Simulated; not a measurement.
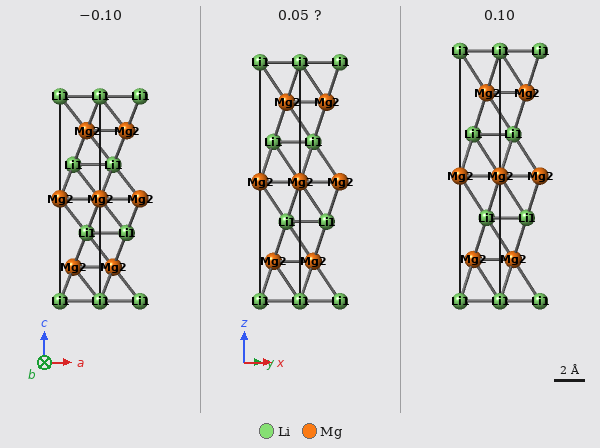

A crystal of LiMg (R-3m): the cell is strained along z alone, with the atoms kept at their fractional coordinates. x, y and z are the Cartesian axes of the input. The picture is a ball-and-stick view of the conventional cell (3 times the calculation's cell), repeated 2 × 2 × 1 with one cell outlined, seen along the b axis. Lengths and directions refer to the drawn axes.

All numbers below come from DFT LDA, scalar-relativistic, plane waves, PAW. Set-up: plane-wave cutoff 420 eV; k-point mesh 18 × 18 × 18; occupations gaussian; smearing width 0.15 eV; no spin polarisation. Energies (free energies at the smearing named) are counted from the cell as listed in its source, which wasn't relaxed.

| strain | E − E(ref) (meV/atom) |
| --- | --- |
| −0.100 | 13.6 |
| −0.075 | 2.6 |
| −0.050 | −3.0 |
| −0.025 | −3.8 |
| 0.000 | 0.0 |
| 0.025 | 8.0 |
| 0.050 | ? |
| 0.075 | 35.0 |
| 0.100 | 53.1 |

Q: One row is withheld. What is its energy?

A: A straight line between the two neighbours gives 21.5 meV/atom. A cubic through the four nearest rows (0.000, 0.025, 0.075, 0.100) gives, with Lagrange weights, (−0.1667)(0.0) + (0.6667)(8.0) + (0.6667)(35.0) + (−0.1667)(53.1) = 19.8 meV/atom. The calculation gives 19.9 meV/atom, so the cubic is 0.1 meV/atom too low and the straight line 1.6 meV/atom too high, as the curve bends upwards here.

The whole profile:

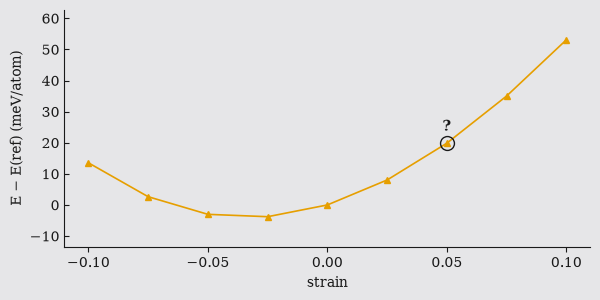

Run times: 9 of the runs behind this (LDA single point; inputs of 2 atoms) took 3.8 to 4.7 s of wall time each (median 4.3 s), on one thread (processor not recorded). The program was a development build.
